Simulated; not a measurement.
# Calculations on Zn₁₆Se₈S₇

## 1. Relaxation

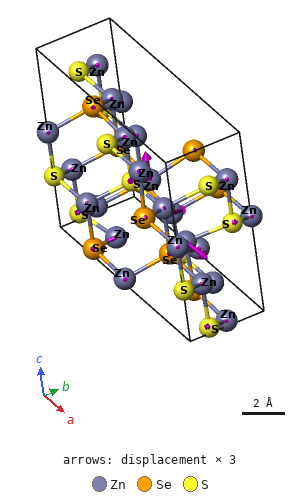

A relaxation of a defect cell of composition Zn$_{16}$Se$_{8}$S$_{7}$ (cell charge +1). The starting structure is drawn; purple arrows show the displacements, 3 times their true length.

A ball-and-stick model of the cell of the calculation (origin shifted), seen slightly off an axis.

Case: S vacancy (site b), charge +1, atoms relaxed at the host's cell.

These are results of DFT PBE, scalar-relativistic, plane waves, PAW, not measurements.

Input
```yaml
crystal:
  lattice:
    - [-7.9005679078, 0.0, 5.5866697869]
    - [0.0, 7.9005679078, -5.5866697869]
    - [0.0, -7.9005679078, -5.5866697869]
  atoms:
    - { symbol: Zn, position: [0.25, 0.490858528, 0.9655762639], spin: 0.25 }
    - { symbol: Zn, position: [0.25, 0.2457869709, 0.2434953291] }
    - { symbol: Zn, position: [0.25, 0.7155762639, 0.740858528], spin: 0.25 }
    - { symbol: Zn, position: [0.25, 0.9934953291, 0.4957869709] }
    - { symbol: Zn, position: [0.7513625197, 0.7468467631, 0.2449230379] }
    - { symbol: Zn, position: [0.7513625197, 0.9949230379, 0.9968467631] }
    - { symbol: Zn, position: [0.7486374803, 0.4935605183, 0.4954842434] }
    - { symbol: Zn, position: [0.7486374803, 0.2454842434, 0.7435605183] }
    - { symbol: Zn, position: [-0.0022916418, 0.7542130291, 0.0042130291] }
    - { symbol: Zn, position: [0.0019237251, 0.5064394817, 0.2550769621] }
    - { symbol: Zn, position: [0.0019237251, 0.0050769621, 0.7564394817] }
    - { symbol: Zn, position: [0.0252822641, 0.2844237361, 0.5344237361], spin: 0.25 }
    - { symbol: Zn, position: [0.5022916418, 0.0065046709, 0.2565046709] }
    - { symbol: Zn, position: [0.4980762749, 0.2531532369, 0.0045157566] }
    - { symbol: Zn, position: [0.4980762749, 0.7545157566, 0.5031532369] }
    - { symbol: Zn, position: [0.4747177359, 0.509141472, 0.759141472], spin: 0.25 }
    - { symbol: Se, position: [0.4950821717, 0.7444812169, 0.241510909] }
    - { symbol: Se, position: [0.497029692, 0.5006009548, 0.5055187831] }
    - { symbol: Se, position: [0.4950821717, -0.008489091, -0.0055187831] }
    - { symbol: Se, position: [0.497029692, 0.2555187831, 0.7506009548] }
    - { symbol: Se, position: [1.002970308, 0.008489091, 0.5035712628] }
    - { symbol: Se, position: [1.002970308, 0.2535712628, 0.258489091] }
    - { symbol: Se, position: [1.0049178283, 0.7464287372, 0.7493990452] }
    - { symbol: Se, position: [1.0049178283, 0.4993990452, -0.0035712628] }
    - { symbol: S, position: [0.25, 0.2523437962, -0.0024309418] }
    - { symbol: S, position: [0.25, 0.7475690582, 0.5023437962] }
    - { symbol: S, position: [0.25, 0.0, 0.25] }
    - { symbol: S, position: [0.745225262, 0.7476562038, -0.0023437962] }
    - { symbol: S, position: [0.75, 0.0, 0.75] }
    - { symbol: S, position: [0.75, 0.5, 0.25] }
    - { symbol: S, position: [0.754774738, 0.2524309418, 0.5024309418] }
  host:
    lattice:
      - [3.9502839539, 0.0, 0.0]
      - [0.0, 3.9502839539, 0.0]
      - [0.0, 0.0, 5.5866697869]
    atoms:
      - { symbol: Zn, position: [0.5, 0.0, 0.7630671535] }
      - { symbol: Zn, position: [0.0, 0.5, 0.2369328465] }
      - { symbol: Se, position: [0.0, 0.0, 0.5] }
      - { symbol: S, position: [0.5, 0.5, 0.0] }
total_charge: 1
basis:
  ecutwfc: 420
  xc_grid: 2
kpoints:
  mp_grid: { grid: [2, 2, 2], shift: [0.0, 0.0, 0.0] }
hamiltonian:
  xc: pbe
scf:
  occupations: { method: gaussian, width: 0.01 }
output:
  forces: true
  stress: false
  eigenvalues: true
  populations: true
  charged_corrections:
    defect_position: [0.25, 0.5, 0.75]
    epsilon: [[10.1236, 0.0, 0.0], [0.0, 10.1236, 0.0], [0.0, 0.0, 10.0898]]
  write_density: true
  write_potential: true
  elf: true
  volumetric_format: npy
magnetization:
  spin_polarized: true
relax:
  adjacent_minimum: "off"
  f_tol: 0.025
  max_steps: 45
```

Command:
```bash
dft run input.yaml --threads 4 --pin off --max-ram 8192MiB --backend cpu --events-out ev --progress --plain --runs-dir out
```

**Describe the change and its energy.**

After 5 geometry steps the energy has fallen by 0.970 eV per cell of the calculation. The largest force component goes from 0.68 to 0.021 eV/Å. The largest moves, 0.53 Å, are those of Zn1, Zn3, Zn12 and Zn16. Zn1 goes along +c. By element the largest moves are Zn 0.53 Å, S 0.10 Å, Se 0.07 Å. The cell doesn't change. Some distances before and after: Zn12–S31 2.429 → 2.310 Å, Zn12–Se21 2.511 → 2.414 Å, Zn13–S27 2.400 → 2.348 Å, Zn10–S30 2.401 → 2.358 Å. Bond angles that change, for instance: Zn5–Se21–Zn12 116.4° → 104.3°, Se19–Zn3–S26 103.8° → 115.9°, Zn3–S26–Zn4 117.8° → 105.8°.

Limits of the set-up: the cell is charged, on a uniform background, and energies carry no finite-size correction.

## 2. Relaxation

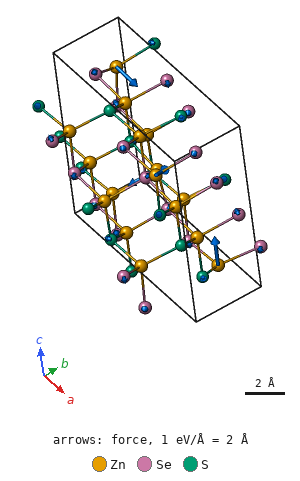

Starting geometry of a defect cell of composition Zn$_{16}$Se$_{8}$S$_{7}$ (cell charge +2) with the computed forces as blue arrows. A ball-and-stick model of the cell of the calculation (origin shifted), seen slightly off an axis.

Case: S vacancy (site b), charge +2, atoms relaxed at the host's cell.

These are results of DFT PBE, scalar-relativistic, plane waves, PAW, not measurements.

The input:
```yaml
crystal:
  lattice:
    - [-7.9005679078, 0.0, 5.5866697869]
    - [0.0, 7.9005679078, -5.5866697869]
    - [0.0, -7.9005679078, -5.5866697869]
  atoms:
    - { symbol: Zn, position: [0.25, 0.4879914349, 1.019789461] }
    - { symbol: Zn, position: [0.25, 0.2413677425, 0.2461805342] }
    - { symbol: Zn, position: [0.25, 0.769789461, 0.7379914349] }
    - { symbol: Zn, position: [0.25, 0.9961805342, 0.4913677425] }
    - { symbol: Zn, position: [0.7530938507, 0.74318807, 0.245655826] }
    - { symbol: Zn, position: [0.7530938507, 0.995655826, 0.99318807] }
    - { symbol: Zn, position: [0.7469061493, 0.4925619753, 0.4900942193] }
    - { symbol: Zn, position: [0.7469061493, 0.2400942193, 0.7425619753] }
    - { symbol: Zn, position: [0.0048127917, 0.7586322575, 0.0086322575] }
    - { symbol: Zn, position: [-0.0024677561, 0.5074380247, 0.254344174] }
    - { symbol: Zn, position: [-0.0024677561, 0.004344174, 0.7574380247] }
    - { symbol: Zn, position: [-0.0317980261, 0.230210539, 0.480210539] }
    - { symbol: Zn, position: [0.4951872083, 0.0038194658, 0.2538194658] }
    - { symbol: Zn, position: [0.5024677561, 0.25681193, 0.0099057807] }
    - { symbol: Zn, position: [0.5024677561, 0.7599057807, 0.50681193] }
    - { symbol: Zn, position: [0.5317980261, 0.5120085651, 0.7620085651] }
    - { symbol: Se, position: [0.5023933392, 0.7505184245, 0.2484939945] }
    - { symbol: Se, position: [0.49797557, 0.5018749147, 0.4994815755] }
    - { symbol: Se, position: [0.5023933392, -0.0015060055, 0.0005184245] }
    - { symbol: Se, position: [0.49797557, 0.2494815755, 0.7518749147] }
    - { symbol: Se, position: [1.00202443, 0.0015060055, 0.5038993447] }
    - { symbol: Se, position: [1.00202443, 0.2538993447, 0.2515060055] }
    - { symbol: Se, position: [0.9976066608, 0.7461006553, 0.7481250853] }
    - { symbol: Se, position: [0.9976066608, 0.4981250853, -0.0038993447] }
    - { symbol: S, position: [0.25, 0.2437647418, 0.0014061842] }
    - { symbol: S, position: [0.25, 0.7514061842, 0.4937647418] }
    - { symbol: S, position: [0.25, 0.0, 0.25] }
    - { symbol: S, position: [0.7576414423, 0.7562352582, 0.0062352582] }
    - { symbol: S, position: [0.75, 0.0, 0.75] }
    - { symbol: S, position: [0.75, 0.5, 0.25] }
    - { symbol: S, position: [0.7423585577, 0.2485938158, 0.4985938158] }
  host:
    lattice:
      - [3.9502839539, 0.0, 0.0]
      - [0.0, 3.9502839539, 0.0]
      - [0.0, 0.0, 5.5866697869]
    atoms:
      - { symbol: Zn, position: [0.5, 0.0, 0.7630671535] }
      - { symbol: Zn, position: [0.0, 0.5, 0.2369328465] }
      - { symbol: Se, position: [0.0, 0.0, 0.5] }
      - { symbol: S, position: [0.5, 0.5, 0.0] }
total_charge: 2
basis:
  ecutwfc: 420
  xc_grid: 2
kpoints:
  mp_grid: { grid: [2, 2, 2], shift: [0.0, 0.0, 0.0] }
hamiltonian:
  xc: pbe
scf:
  occupations: { method: gaussian, width: 0.01 }
output:
  forces: true
  stress: false
  eigenvalues: true
  charged_corrections:
    defect_position: [0.25, 0.5, 0.75]
    epsilon: [[10.1236, 0.0, 0.0], [0.0, 10.1236, 0.0], [0.0, 0.0, 10.0898]]
  write_density: true
  write_potential: true
  elf: true
  volumetric_format: npy
relax:
  adjacent_minimum: "off"
  f_tol: 0.025
  max_steps: 45
```

Command:
```bash
dft run input.yaml --threads 4 --pin off --max-ram 8192MiB --backend cpu --events-out ev --progress --plain --runs-dir out
```

### Is this structure relaxed? If not, where do the atoms go?

It isn't relaxed: the largest force vector, on Zn atoms, is 0.88 eV/Å. The atoms end up moving mostly along the starting forces (cosine between the two patterns 0.88). The energy falls by 0.614 eV per cell of the calculation in 3 geometry steps. The largest force component goes from 0.71 to 0.01 eV/Å. The largest moves, 0.37 Å, are those of Zn1, Zn3, Zn12 and Zn16. Zn16 goes along +a. By element the largest moves are Zn 0.37 Å, S 0.03 Å, Se 0.02 Å. The lattice vectors keep their values. Near-neighbour distances that change, for instance: Zn12–S31 2.310 → 2.271 Å, Zn12–Se21 2.414 → 2.378 Å, Zn13–S27 2.348 → 2.318 Å, Zn10–S30 2.358 → 2.332 Å. Among the angles between lasting bonds that change: Zn3–S26–Zn4 105.8° → 97.2°, Zn5–Se21–Zn12 104.3° → 95.7°, Se19–Zn3–S26 115.9° → 120.8°. Cost: 32 s on 4 threads of Intel(R) Xeon(R) 6975P-C (Granite Rapids) (shared host), peak memory 3 GiB.

Limits of the set-up: the cell is charged, on a uniform background, and energies carry no finite-size correction.

## 3. Defect

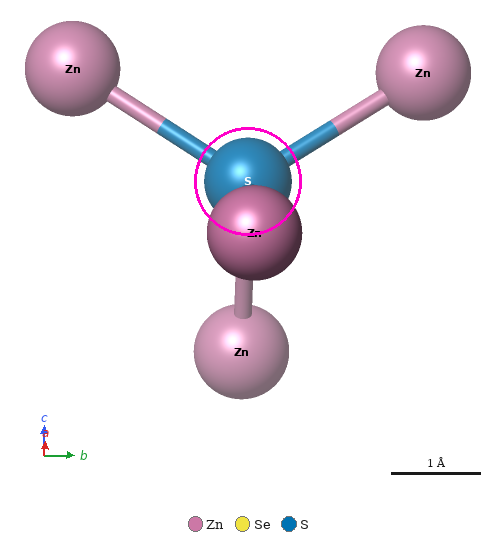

Perfect Zn2SeS. The picture is a ball-and-stick view of the atoms within 3.8 Å of one point, seen from a free direction.

All numbers below come from DFT PBE, scalar-relativistic, plane waves, PAW. (plane-wave cutoff 420 eV; k-point mesh 2 × 2 × 2; occupations gaussian; smearing width 0.01 eV; no spin polarisation) The cell is small and the k-mesh coarse, so the numbers are rough. A uniform background neutralises the charged cell. The axes drawn are those of the host's conventional cell.

A sulfur atom is taken out (a vacancy) at the ringed place, in charge state +2. The supercell has 32 sites, and the atoms are relaxed at the host's cell.

> How do the neighbours respond?

Around the empty S site the host had 4 Zn at 2.38 Å; after relaxation the nearest atoms are 4 Zn at 3.02 Å. Of the host's atoms, a zinc atom moves furthest from its site, by 0.64 Å.

The relaxed defect, seen from the same direction:

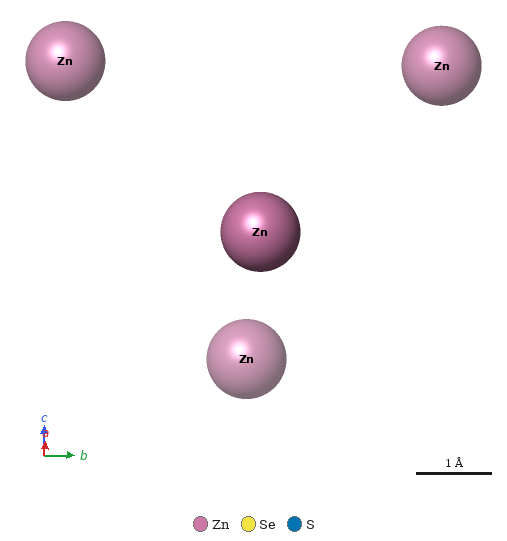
